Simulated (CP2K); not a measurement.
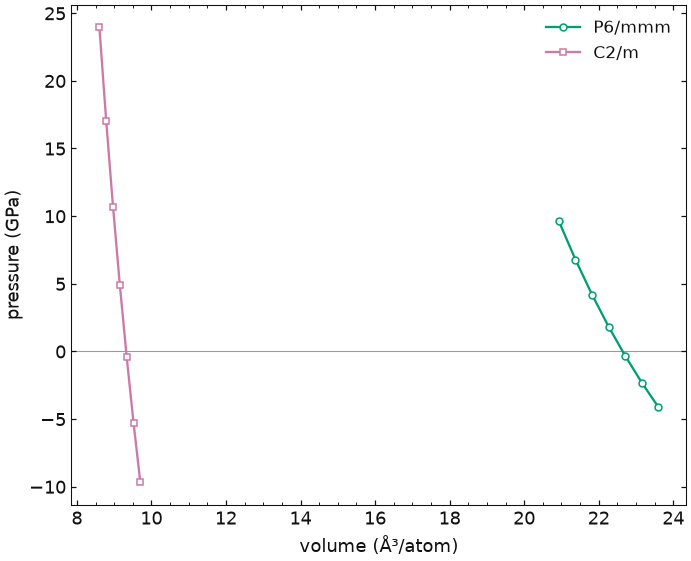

Caption: Pressure against volume, with one curve for each structure, for C.

Settings that differ: P6/mmm: k mesh 12×12×3; C2/m: k mesh 13×13×8.

The fitted equilibrium volumes, smallest first, are C2/m 9.321, P6/mmm 22.639 Å³/atom. The fitted bulk moduli, smallest first, are P6/mmm 106.7, C2/m 259.9 GPa. For P6/mmm, the pressure falls from 9.62 GPa at volume 20.93 Å³/atom to −4.13 GPa at 23.60 Å³/atom, and changes sign near 22.64 Å³/atom. For C2/m, the pressure falls from 23.96 GPa at volume 8.6036 Å³/atom to −9.69 GPa at 9.7019 Å³/atom, and changes sign near 9.32 Å³/atom.

Method: DFT in Gaussian orbitals with a plane-wave density, no spin polarisation; energies at scaled volumes of the given cell, shape and fractions fixed, counted from the fit's minimum, third-order Birch-Murnaghan fit (CP2K 2026.2). Level: PBE.

- occupations: Fermi–Dirac
- smearing width: 0.05 eV
- potentials: GTH PBE with UZH TZVP basis
- density cutoff: 6123 eV

Caveats: the atomic fractions, and in a volume scan the shape, are frozen while scaling, which makes layered, chain and framework solids too stiff.

Of two timed runs behind this (PBE equation of state; inputs of 2 atoms), the shorter took 84 s of wall time and the longer 4.6 min, on one thread of Intel Xeon 6975P-C (Granite Rapids) or Intel Xeon Platinum 8488C (Sapphire Rapids). The hosts were shared with other jobs, which can slow a run.
